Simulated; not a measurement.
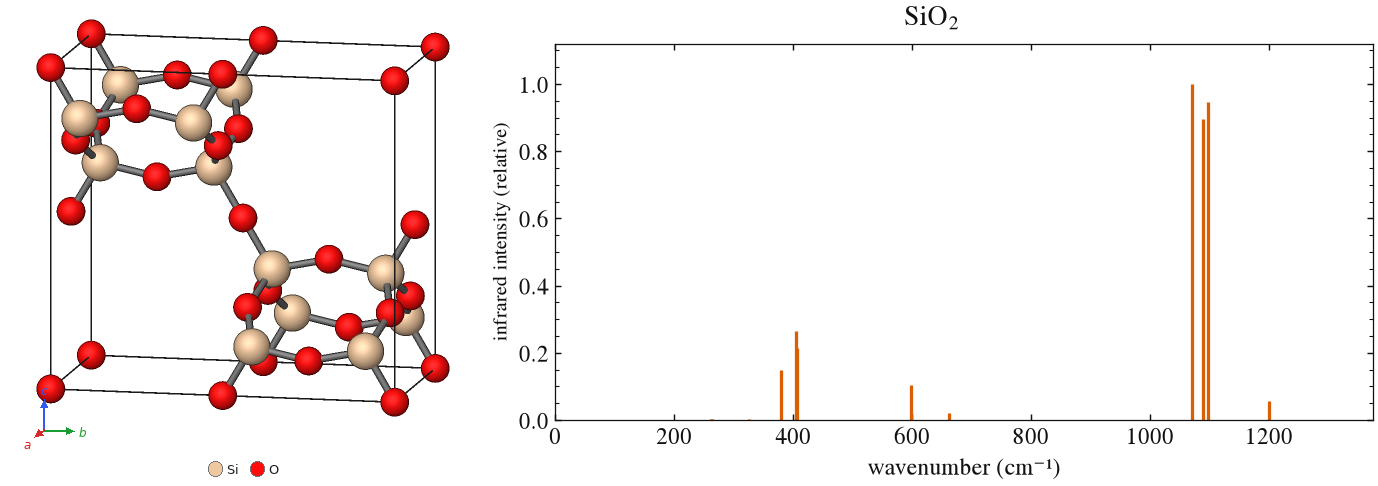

The plot gives the computed infrared spectrum of the zone-centre phonons for SiO₂, space group Imma (No. 74). The spectrum is scaled to its strongest line. These are zero-field (TO) frequencies; inactive modes don't show. Modes with imaginary frequency are left out of the spectrum. The conventional cell is drawn beside the plot.

Structure:
```
Si O
1.0
    -2.63173    4.79825    4.45533
     2.63173   -4.79825    4.45533
     2.63173    4.79825   -4.45533
Si O
4 8
Direct
  0.92989 0.84493 0.08495
  0.74002 0.15507 0.58495
  0.07011 0.15507 0.91505
  0.25998 0.84493 0.41505
  0.13213 0.88213 0.25000
  0.86787 0.11787 0.75000
  0.79272 0.50000 0.79272
  0.20728 0.00000 0.70728
  0.20728 0.50000 0.20728
  0.79272 0.00000 0.29272
  0.00000 0.00000 0.00000
  0.50000 0.00000 0.50000
```

Calculation: perturbation theory at the zone centre of a relaxed insulator, optical modes (intensities summed over a level), dielectric tensors and Born charges, a negative frequency is imaginary, spin-unpolarised plane waves. Level: PBEsol.

- periodic directions: 3
- potentials: PAW
- wave cutoff: 420 eV
- k mesh: 4×4×4

> Which are the strongest infrared lines?

The strongest infrared line is at 1071.0 cm⁻¹, followed by 1097.4 (95 % of it), 1089.6 (90 % of it) and 404.9 (26 % of it).

Keep in mind: empty bands loosely converged; reference bands not vouched for.

The computed values:

```csv
frequency (cm⁻¹),infrared ((debye/Å)²/amu)
-62.9,0.007
43.7,0
55.3,0
137.2,0
223.1,0.001
261.9,0.157
263.5,0.16
267.2,0
272.0,0
307.6,0
323.0,0
325.6,0.17
365.3,0
380.5,9.72
404.9,17.3
406.9,13.9
413.7,0
437.1,0
599.0,6.74
649.1,0
662.3,1.39
762.0,0
767.0,0
767.0,0
776.6,0
1069.4,0
1071.0,65.4
1080.3,0
1089.6,58.6
1097.4,61.9
1176.9,0
1200.8,3.76
1231.5,0.002
```

Cost: the PBEsol phonon run behind this took 60 s of wall time on one NVIDIA H100 GPU, with 2 threads of AMD EPYC 7R13 (Zen 3). The host was shared with other jobs. The program was a development build.
